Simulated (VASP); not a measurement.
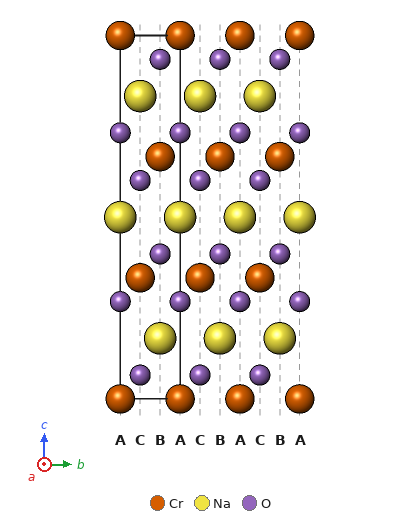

Projection along an edge of the hexagonal mesh, stacking direction c upwards. The dashed lines mark the three columns A (0, 0), B (1/3, 2/3) and C (2/3, 1/3). The sequence starts with the first layer at or above the cell's origin.

NaCrO2 (space group R-3m, No. 166): the geometry relaxed with VASP Kohn-Sham DFT of a periodic cell, PBE with rVV10, VASP PAW PBE potentials, recommended in VASP.

> Give the sequence of layers in one repeat, with element and column.

Cr(A) – O(C) – Na(B) – O(A) – Cr(C) – O(B) – Na(A) – O(C) – Cr(B) – O(A) – Na(C) – O(B) (twelve layers in 15.85 Å).

> How are the O layers alone stacked?

O layers alone: CABCAB, the cubic type.

> Which positions between or in the O layers do the other atoms fill?

Na: three octahedral sites; Cr: three octahedral sites in each hexagonal cell.

> What short polytype symbol fits?

Polytype symbol O3, Delmas's symbol (site of Na and number of slabs in the repeat).

Heights of the layers:

```csv
layer,atoms (column),height (Å),to next (Å)
1,Cr(A),0.00,1.04
2,O(C),1.04,1.60
3,Na(B),2.64,1.60
4,O(A),4.24,1.04
5,Cr(C),5.28,1.04
6,O(B),6.32,1.60
7,Na(A),7.93,1.60
8,O(C),9.53,1.04
9,Cr(B),10.57,1.04
10,O(A),11.61,1.60
11,Na(C),13.21,1.60
12,O(B),14.81,1.04
```

Timing: the VASP run behind this (4 atoms in its input) took 30 min of wall time on one MPI rank of Intel Xeon 6975P-C (Granite Rapids). Launch command: `mpirun -np 1 vasp_std > vasp.out`. The host was shared with other jobs, which can slow a run.
